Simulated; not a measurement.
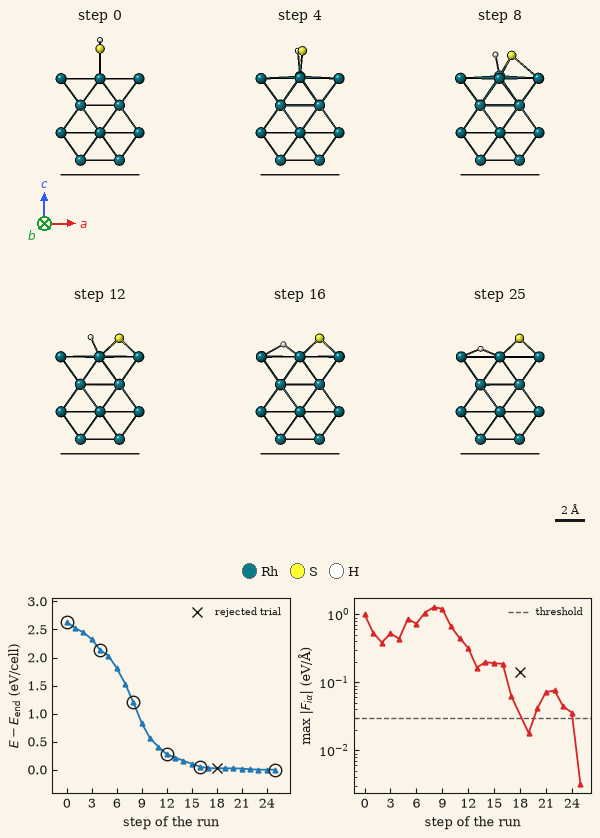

Frames of a constrained relaxation of a slab of composition HRh16S (cut from the Fm-3m phase), marked on the history of the run. Style: ball-and-stick. Shown: the cell of the calculation, outlined in the plane, without the vacuum (origin shifted), along the b axis.

Case: SH put at a bridge Rh-Rh site. The slab is the (1 0 0) face of Rh with SH on it. 8 atoms are held fixed.

All numbers below come from an electronic-structure code, DFT PBE, scalar-relativistic, plane waves, PAW. Settings: plane-wave cutoff 420 eV; k-point mesh 6 × 6 × 1; occupations gaussian; smearing width 0.1 eV; no spin polarisation; dipole correction; atoms relaxed in a fixed cell; force threshold 0.03 eV/Å; at most 70 steps.

Q: What happens along the run?

A: The largest move is that of the H atom, 2.89 Å at 44° to the normal (−c side). Largest moves by element: H 2.89 Å, S 1.54 Å, Rh 0.06 Å. The cell doesn't change. Near-neighbour distances that change, for instance: H–Rh 4.761 → 1.977 Å, H–S 1.342 → 3.898 Å, H–Rh 3.921 → 1.978 Å, H–Rh 3.808 → 1.977 Å. New near contacts form, among them: H–Rh (3.81 → 1.98 Å), H–Rh (4.76 → 1.98 Å), Rh–S (3.67 → 2.32 Å). Near contacts open, among them: H–S (1.34 → 3.90 Å). Bond angles that change, for instance: Rh–S–Rh 66.1° → 72.2°. After 24 accepted moves (25 points after the start) the energy has fallen by 2.634 eV per cell of the calculation. Largest force component left free by the constraints: 1 eV/Å at the start, 0.0032 eV/Å at the end. The line search rejected the trial step at point 18 of the run, counted from 0. The forces were under the threshold at step 19 (counted from 0), but the run went on from there. Cost: 30 min on 4 threads of Intel(R) Xeon(R) Platinum 8259CL CPU @ 2.50GHz (Skylake/Cascade Lake), on a shared host, peak memory 3.8 GiB. From step 0 to 4: the H atom moves most (0.77 Å), energy −0.501 eV per cell of the calculation. From step 4 to 8: the S atom moves most (0.72 Å), energy −0.933 eV per cell of the calculation. From step 8 to 12: the S atom moves most (0.61 Å), energy −0.925 eV per cell of the calculation. From step 12 to 16: the H atom moves most (0.78 Å), energy −0.222 eV per cell of the calculation. From step 16 to 25: the H atom moves most (0.54 Å), energy −53.6 meV per cell of the calculation.

Limits of the set-up: the cell has an odd number of electrons but was run without spin polarisation; the periodic images lie only 5.4 Å apart, so the values are limited by the cell's size.
